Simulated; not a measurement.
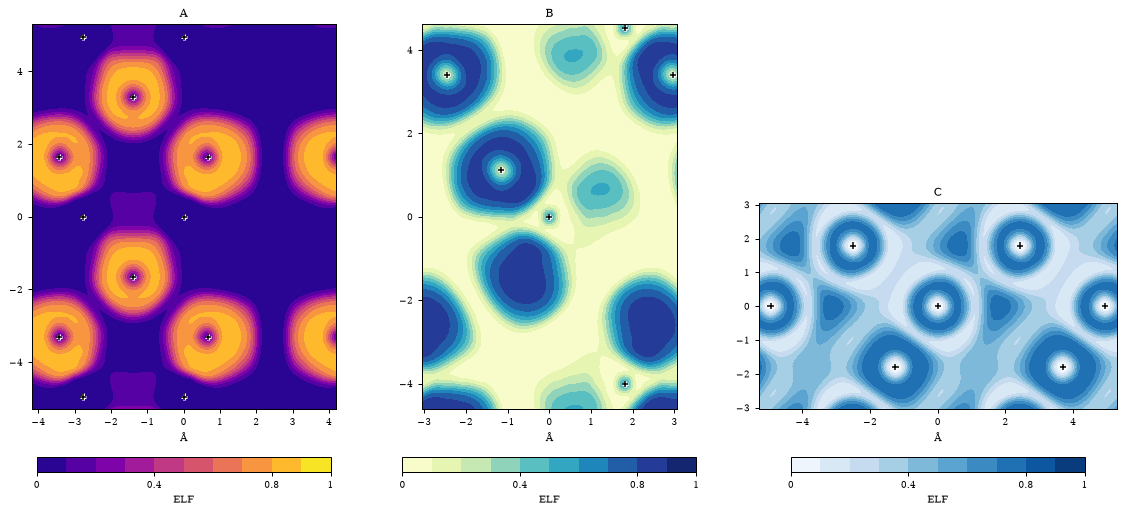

The ELF of 3 systems, each on a plane through atoms (crosses mark nuclei in the plane).

Theory: DFT r2SCAN, scalar-relativistic, plane waves, PAW.

System 1: SiO2, the (110) plane of the conventional cell. Space group P3₁21.

```yaml
crystal:
  lattice:
    - [4.92497, 0.00000, 0.00000]
    - [-2.46248, 4.26515, 0.00000]
    - [0.00000, 0.00000, 5.41747]
  atoms:
    - { symbol: Si, position: [0.46935, 0.00000, 0.33333] }
    - { symbol: Si, position: [0.00000, 0.46935, 0.66667] }
    - { symbol: Si, position: [0.53065, 0.53065, 0.00000] }
    - { symbol: O, position: [0.41339, 0.26840, 0.21493] }
    - { symbol: O, position: [0.73160, 0.14499, 0.54827] }
    - { symbol: O, position: [0.85501, 0.58661, 0.88160] }
    - { symbol: O, position: [0.26840, 0.41339, 0.78507] }
    - { symbol: O, position: [0.14499, 0.73160, 0.45173] }
    - { symbol: O, position: [0.58661, 0.85501, 0.11840] }
```

System 2: Al2O3, the (110) plane of the conventional cell. Space group P-6m2; a structure from a database of computed crystals, not necessarily the ambient phase.

System 3: Ta2C, the (110) plane of the conventional cell. Space group P-3m1.

```yaml
crystal:
  lattice:
    - [3.11016, 0.00000, 0.00000]
    - [-1.55508, 2.69348, 0.00000]
    - [0.00000, 0.00000, 4.94230]
  atoms:
    - { symbol: Ta, position: [0.33333, 0.66667, 0.25356] }
    - { symbol: Ta, position: [0.66667, 0.33333, 0.74644] }
    - { symbol: C, position: [0.00000, 0.00000, 0.00000] }
```

Match each panel to its system.

Panel A is system 2, Al2O3: the plane holds Al and O. Al–O (1.78 Å): the ELF peaks at about 0.85 in the valence shell of O, 0.7 Å from its nucleus, and is about 0.85 at the midpoint. Panel B is system 1, SiO2: the plane holds Si and O. Si–O (1.62 Å): the ELF peaks at about 0.85 between the atoms; a polar covalent bond. Panel C is system 3, Ta2C: the plane holds Ta and C. Ta–C (2.19 Å): the ELF peaks at about 0.75 in the valence shell of C, 0.7 Å from its nucleus, and is about 0.25 at the midpoint.

Wall-clock times: r2SCAN single point (9 atoms), 22 s on 2 threads; r2SCAN cell relaxation (2 runs, 3 to 5 atoms), 56 s to 2.2 min each on one thread. They ran on Arm Neoverse V1 or Intel Xeon at 2.5 GHz (Skylake/Cascade Lake). Launch command of the longest: `dft run input.yaml --threads 1 --pin off --max-ram 2560MiB --backend cpu --events-out ev --progress --plain --runs-dir out`. The times give a sense of scale, and aren't a controlled comparison. The hosts were shared with other jobs. The program was a development build.
